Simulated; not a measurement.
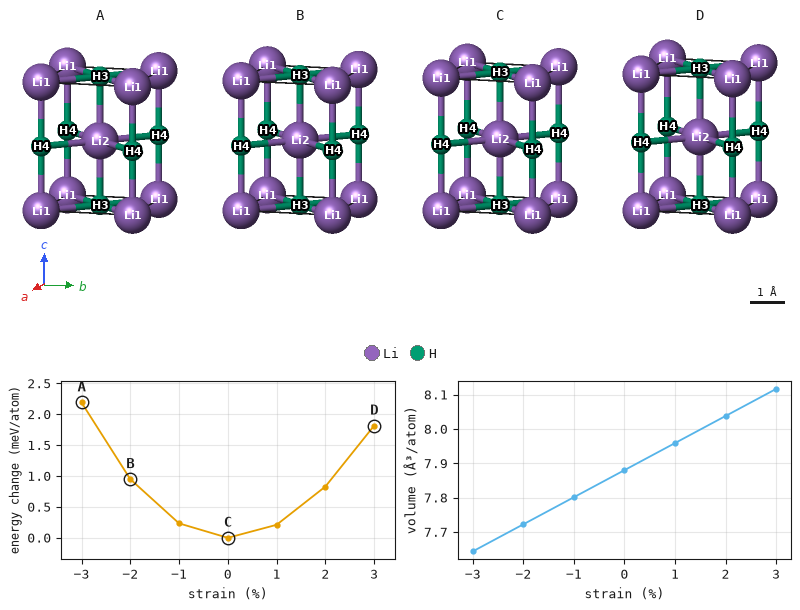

Members of a series of calculations on crystalline LiH (set up in Fm-3m), marked on the first curve. The picture is a ball-and-stick view of the cell of the calculation, seen slightly off an axis.

Method: DFT PBEsol, scalar-relativistic, plane waves, PAW. (plane-wave cutoff 420 eV; k-point mesh 8 × 8 × 6; occupations gaussian; smearing width 0.02 eV; no spin polarisation)

**Describe the series.**

Strain along c alone, the other axes held, atoms relaxed. A (strain −3.0 %): energy change 2.2 meV/atom, volume 7.64 Å³ per atom. B (strain −2.0 %): energy change 0.9 meV/atom, volume 7.72 Å³ per atom. C (strain 0.0 %): energy change 0.0 meV/atom, volume 7.88 Å³ per atom. D (strain 3.0 %): energy change 1.8 meV/atom, volume 8.12 Å³ per atom. The rest compares A with D. The drawn cell changes as follows: a = b unchanged at 2.814 Å, c 3.861 → 4.099 Å (+6.2 %); the volume changes by +6.2 %. Among the bonded contacts that change: H–Li 1.930 → 2.050 Å.

Cost: 7 of the runs behind this (PBEsol single point; inputs of 4 atoms) took 1.7 to 2.2 s of wall time each (median 1.8 s), on one thread (processor not recorded). Launch command: `dft run input.yaml --threads 1 --pin off --max-ram 1331MiB --backend cpu --events-out ev --progress --plain --runs-dir out`. The program was a development build.
